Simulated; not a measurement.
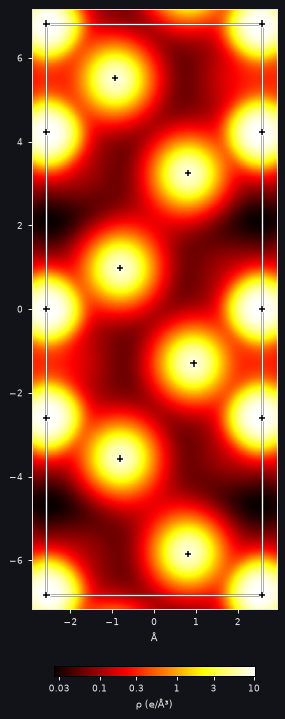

The valence electron density on a plane through atoms (crosses mark nuclei in the plane).

The calculation used an electronic-structure code, DFT PBEsol, scalar-relativistic, plane waves, PAW.

Candidates:
A. Cu, a = 2.44 Å, b = 2.44 Å, c = 8.41 Å, α = 90.00°, β = 90.00°, γ = 120.00°. Space group P6₃/mmc; a structure from a database of computed crystals, not necessarily the ambient phase; changed on purpose from its base cell (biaxial strain in the a-b plane, c and atoms relaxed: -3.0 %); computed pressure about 8 GPa in this cell; computed without spin polarisation.
B. InP3, a = 7.45 Å, b = 7.45 Å, c = 9.88 Å, α = 90.00°, β = 90.00°, γ = 120.00°. Space group R-3m.
C. Ti2O3, a = 5.15 Å, b = 5.15 Å, c = 13.64 Å, α = 90.00°, β = 90.00°, γ = 120.00°. Space group R-3c; computed pressure about −6 GPa in this cell; computed without spin polarisation.

### Which system is this?

Candidate C: Ti2O3 on the (100) plane of the conventional cell, which holds Ti and O. Ti–O (2.01 Å): ρ at the midpoint is about 0.59 e/Å³. Ti–Ti (2.59 Å): the density is about 0.33 e/Å³ at the midpoint.

Wall-clock times: PBEsol single point (2 runs, 8 to 10 atoms), 17 to 47 s each on 2 threads; PBEsol cell relaxation (4 atoms), 1.7 min on one thread. They ran on Intel Xeon at 2.5 GHz (Skylake/Cascade Lake) or Intel Xeon at 2.7 GHz. The times give a sense of scale, and aren't a controlled comparison. The hosts were shared, so the times are rough. The program was a development build.
